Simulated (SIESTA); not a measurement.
# Au: 7 runs along one coordinate

System: Au (2 atoms in the cell).
Method: Kohn-Sham DFT of a periodic cell, PBEsol, PseudoDojo 0.4 standard, converted to PSML, no spin polarisation (SIESTA 5.4.2).

The 7 runs differ only in the geometry, by an even scaling of the cell at fixed fractional positions. The structure derives from an entry of the Crystallography Open Database.

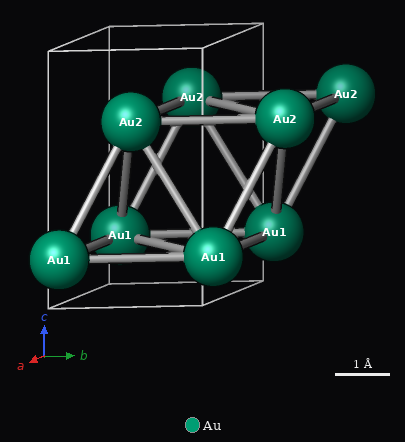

Figure 1. The structure of run 4 (ball-and-stick view of the cell of the calculation, repeated 2 × 2 × 1, seen slightly off an axis; atoms are numbered from 1 in the order of the input). An atom can appear more than once, as a periodic image.

## Input of run 4
```
SystemName                      Au
SystemLabel                     Au
NumberOfSpecies                 1
NumberOfAtoms                   2
%block ChemicalSpeciesLabel
  1  79 Au
%endblock ChemicalSpeciesLabel

LatticeConstant                 1.0 Ang
%block LatticeVectors
     2.9000000000     0.0000000000     0.0000000000
    -1.4500000000     2.5114736710     0.0000000000
     0.0000000000     0.0000000000     4.8800000000
%endblock LatticeVectors
AtomicCoordinatesFormat         Fractional
%block AtomicCoordinatesAndAtomicSpecies
     0.6666666667     0.3333333333     0.2500000000  1  Au
     0.3333333333     0.6666666667     0.7500000000  1  Au
%endblock AtomicCoordinatesAndAtomicSpecies

%block kgrid.MonkhorstPack
   11   0   0  0.0
    0  11   0  0.0
    0   0   6  0.0
%endblock kgrid.MonkhorstPack
XC.Functional                   GGA
XC.Authors                      PBEsol
PAO.BasisSize                   DZP
PAO.EnergyShift                 0.003 Ry
Mesh.Cutoff                     800 Ry
OccupationFunction              FD
ElectronicTemperature           0.05 eV
MaxSCFIterations                120
SCF.MustConverge                false
SCF.Mixer.Method                Pulay
SCF.Mixer.Weight                0.25
SCF.Mixer.History               8
SCF.DM.Tolerance                5.0e-05
SCF.H.Tolerance                 1.0e-03 eV
WriteForces                     true
Charge.Mulliken                 end
%block PAO.Basis
  Au 5
  n=5 0 2
    2.662 0.000
  n=6 0 2
    6.968 0.000
  n=5 1 2
    3.170 0.000
  n=6 1 1
    6.968
  n=5 2 2
    5.436 0.000
%endblock PAO.Basis
```

Command:
```bash
siesta Au.fdf > Au.out 2>&1
```

Run 6 differs from it as follows:
```diff
-     2.9000000000     0.0000000000     0.0000000000
-    -1.4500000000     2.5114736710     0.0000000000
-     0.0000000000     0.0000000000     4.8800000000
+     2.9381622711     0.0000000000     0.0000000000
+    -1.4690811355     2.5445231672     0.0000000000
+     0.0000000000     0.0000000000     4.9442178906
```

## Results, with one run withheld

| run | volume per atom (Å³) | free energy per atom, from the lowest run given (meV) | pressure (GPa) |
| --- | --- | --- | --- |
| 1 | 16.705 | 7.37 | 5.23 |
| 2 | 17.060 | 0.00 | 1.47 |
| 3 | 17.416 | 0.67 | −2.03 |
| 4 | 17.771 | 8.78 | −5.17 |
| 5 | 18.127 | 23.15 | −7.65 |
| 6 | 18.482 | ? | ? |
| 7 | 18.837 | 67.31 | −12.20 |

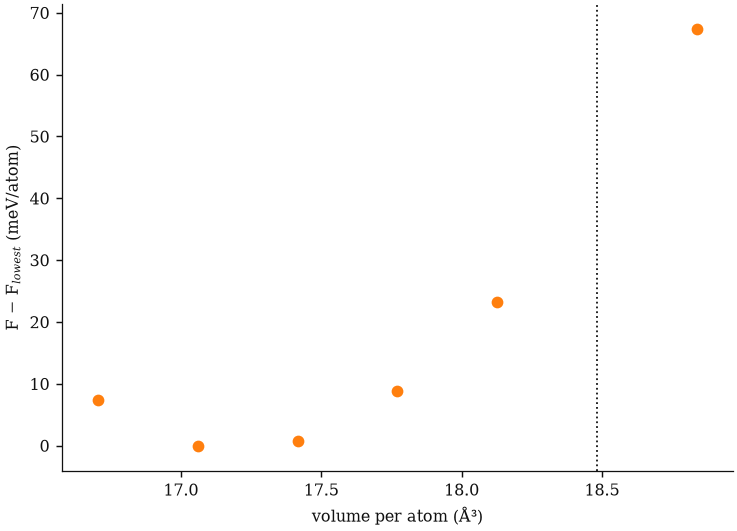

Figure 2. Free energy per atom of the runs given; the dotted line marks run 6.

What should run 6 give?

A cubic polynomial in V^(−2/3) (the Birch–Murnaghan form), fitted to the 6 runs given, misses them by at most 0.08 meV per atom. With x = V^(−2/3) − 0.14763 Å⁻², it reads F = 4.7754 − 4413.3 x + 8.7895e+05 x² + 5.2946e+06 x³ (meV per atom). At run 6 it gives 42.87 meV per atom, and the run itself gives 42.66. The slope of the fit gives a pressure −dF/dV of −10.02 GPa there, and the run prints −9.98 GPa. The fit has its minimum at 17.198 Å³ per atom, where V d²F/dV² gives 171 GPa. Cell shape and fractional positions are held, so this is the stiffness under even scaling; the relaxed bulk modulus wasn't computed.

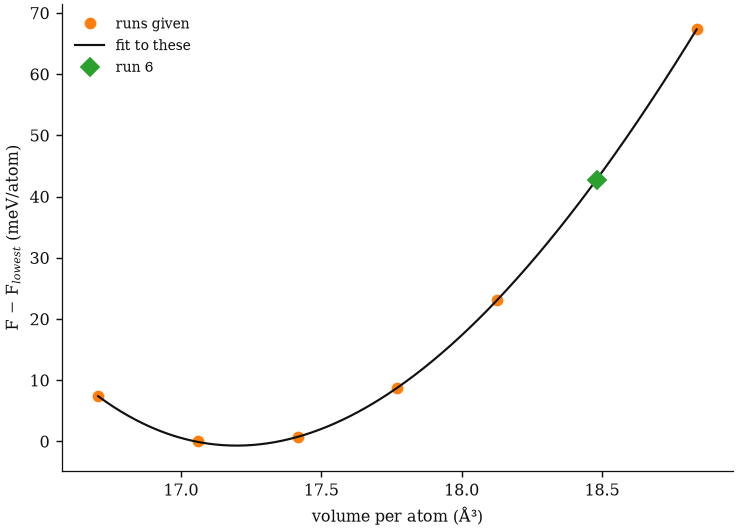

Figure 3. The fit and the withheld run.

## Some lines of the output (run 6)
```
[...]
outcell: Cell volume (Ang**3)        :     36.9641
stepf: Fermi-Dirac step function
siesta: Etot    =     -8018.672825
siesta: FreeEng =     -8018.679267
        iscf     Eharris(eV)        E_KS(eV)     FreeEng(eV)     dDmax    Ef(eV) dHmax(eV)
siesta: E_KS(eV) =            -8022.0942
siesta: E_KS - E_eggbox =     -8022.0942
siesta: Etot    =     -8022.094199
siesta: FreeEng =     -8022.102777
siesta:         Fermi =      -2.933623
siesta: Cell volume =         36.964070 Ang**3
    Orbital volume contribution        =           1.611186 eV
```

Notes: Points of doubt noted for this run: mulliken charges of long orbitals. Spin–orbit coupling is left out, which matters for Au. With a small basis of atomic orbitals these values can differ much from converged plane-wave results.

Time and hardware: 7 timed runs behind this (PBEsol single point; inputs of 2 atoms) took 27 to 30 s of wall time each (median 28 s), on one thread of Arm Neoverse V2. The hosts were shared with other jobs.
